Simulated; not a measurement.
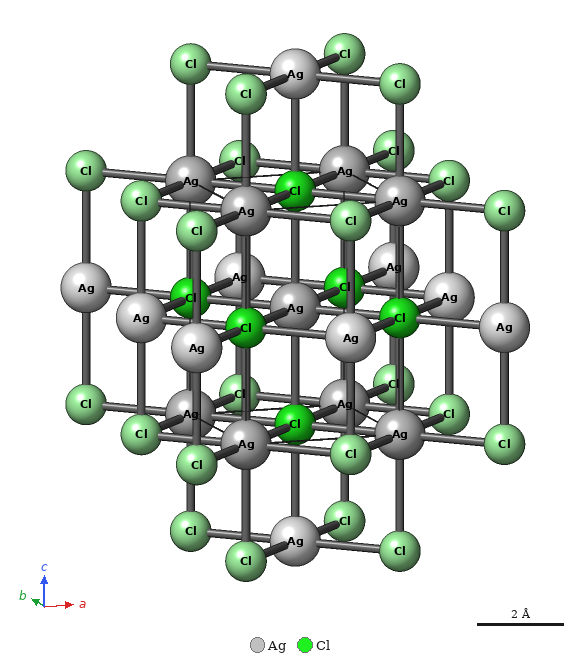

This ball-and-stick model is shown slightly off an axis. The box is the conventional unit cell; atoms on or close to its faces, edges and corners are drawn wherever they repeat. Periodic images bonded to atoms of the box are shown as well, in fainter colours.

AgCl, space group Immm (No. 71), a = 3.798 Å, b = 3.921 Å, c = 5.544 Å, α = 90.00°, β = 90.00°, γ = 90.00°. Its origin is a structure listed in the Materials Project. The cell was then strained or its atoms displaced on purpose. An electronic-structure calculation with the program was run on it.

This one geometry was computed with an electronic-structure code (DFT, plane waves, PAW) at three levels of theory: HSE06, r2SCAN and PBE. It was relaxed with r2SCAN and then strained.

Which level gives the highest pressure at this volume, and what does that say about its equilibrium volume?

Answer. Highest: HSE06 (3.2 GPa) and PBE (3.4 GPa), which points to the largest equilibrium volume. Lowest, with the smallest volume: r2SCAN (1.8 GPa). Levels within 0.5 GPa of each other can't be told apart.

How does the band gap change with the level of theory?

Answer. PBE: a gap of 0.82 eV, indirect; r2SCAN: a gap of 1.39 eV, indirect; HSE06: a gap of 2.31 eV, indirect.

Collect the results in a table.

Answer.
| level | cutoff (eV) | k-mesh of the run's cell | gap (eV) | pressure (GPa) |
| --- | --- | --- | --- | --- |
| HSE06 | 420 | 4×4×4 | 2.31 | 3.2 |
| r2SCAN | 500 | 6×6×6 | 1.39 | 1.8 |
| PBE | 420 | 6×6×6 | 0.82 | 3.4 |

Gaps are taken on the k-mesh, the band path or extra points of each run.

Wall-clock times with 4 atoms in the input: PBE single point, 5.4 s; r2SCAN single point, 14 s; HSE06 single point, 94 s. They ran on 4 threads of Arm Neoverse N1. Launch command: `dft run input.yaml --threads 4 --pin off --max-ram 3686MiB --backend cpu --events-out ev --progress --plain --runs-dir out`. The times give a sense of scale, and aren't a controlled comparison. The hosts were shared, so the times are rough. The program was a development build.
